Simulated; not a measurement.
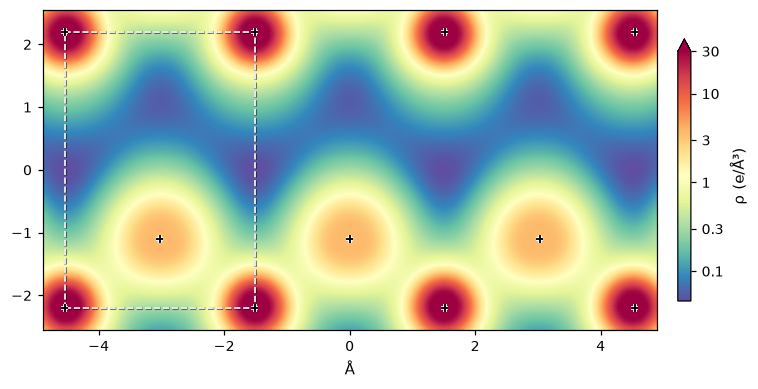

The valence electron density on a plane through atoms (crosses mark nuclei in the plane).

These are results of an electronic-structure code, DFT r2SCAN, scalar-relativistic, plane waves, PAW, not measurements.

Candidates:
A. Au, a = 2.81 Å, b = 2.81 Å, c = 4.95 Å, α = 90.00°, β = 90.00°, γ = 120.00°. Space group P6₃/mmc; changed on purpose from its base cell (strain -0.030 along x and y, +0.015 along z, atoms carried along); computed pressure about 7 GPa in this cell.
B. GaN, a = 3.03 Å, b = 3.03 Å, c = 4.39 Å, α = 90.00°, β = 90.00°, γ = 90.00°. Space group I-4m2; a structure from a database of computed crystals, not necessarily the ambient phase; changed on purpose from its base cell (strain -0.050 along x and y, -0.025 along z, atoms carried along); computed pressure about 31 GPa in this cell.
C. Ge, a = 2.77 Å, b = 5.10 Å, c = 2.65 Å, α = 90.00°, β = 90.00°, γ = 90.00°. Space group Cmmm; a cell that goes back to a database of computed crystals (as listed there, or changed since), not necessarily the ambient phase.

Which system is this?

Answer. Candidate B: GaN on the (100) plane of the conventional cell, which holds Ga and N. Ga–N (1.87 Å): the density is about 0.86 e/Å³ at the midpoint.

Cost: 3 timed runs behind this (r2SCAN single point; inputs of 2 atoms) took 16 to 41 s of wall time each, on one thread of Intel Xeon at 2.5 GHz (Skylake/Cascade Lake). Launch command: `dft run input.yaml --threads 1 --pin off --max-ram 2560MiB --backend cpu --events-out ev --progress --plain --runs-dir out`. The hosts were shared, and the program was a development build.
